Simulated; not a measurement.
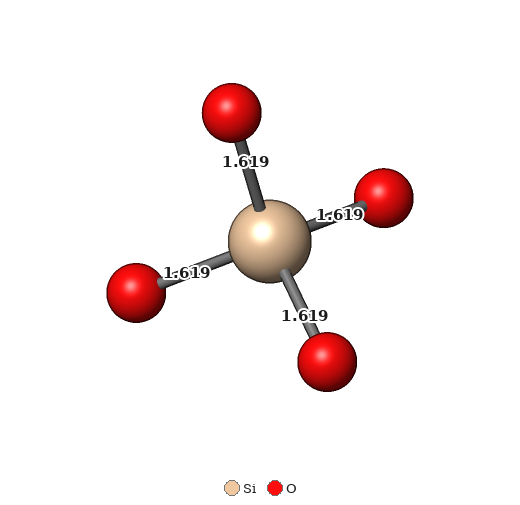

The surroundings of site Si1 (at 0.000, 0.500, 0.250) in SiO$_{2}$ (I-42d), with bond lengths in Å.

Source of the atomic positions: the geometry relaxed with DFT PBEsol, scalar-relativistic, plane waves, PAW.

```xyz
12
Lattice="4.9807 0.0000 0.0000 0.0000 4.9807 0.0000 0.0000 0.0000 7.3363" Properties=species:S:1:pos:R:3 pbc="T T T"
Si    0.0000    2.4904    1.8341
Si    2.4904    2.4904    3.6681
O     2.0097    3.7355    4.5852
O     3.7355    2.9710    2.7511
O     2.9710    1.2452    4.5852
O     1.2452    2.0097    2.7511
Si    2.4904    0.0000    5.5022
Si    0.0000    0.0000    0.0000
O     4.5001    1.2452    0.9170
O     1.2452    0.4806    6.4192
O     0.4806    3.7355    0.9170
O     3.7355    4.5001    6.4192
```

Bond valence s = exp((R0 − d)/b), R0 fitted to published crystal structures with b = 0.37 Å; R0 in Å: Si4+–O 1.620.

**Calculate the bond-valence sum of Si1 from the bonds drawn.**

4 × 1.003 = 4.01 v.u., against a formal valence of 4: a close match.

**And over the whole structure?**

```tsv
site	x, y, z	formal valence	bond-valence sum	difference
Si1	0.000, 0.500, 0.250	+4	4.04	0.04
O1	0.404, 0.750, 0.625	−2	2.02	0.02
```

These sums include all anions within 5 Å. The global instability index (root mean square of the differences over all atoms) is 0.03 v.u.: little strain.
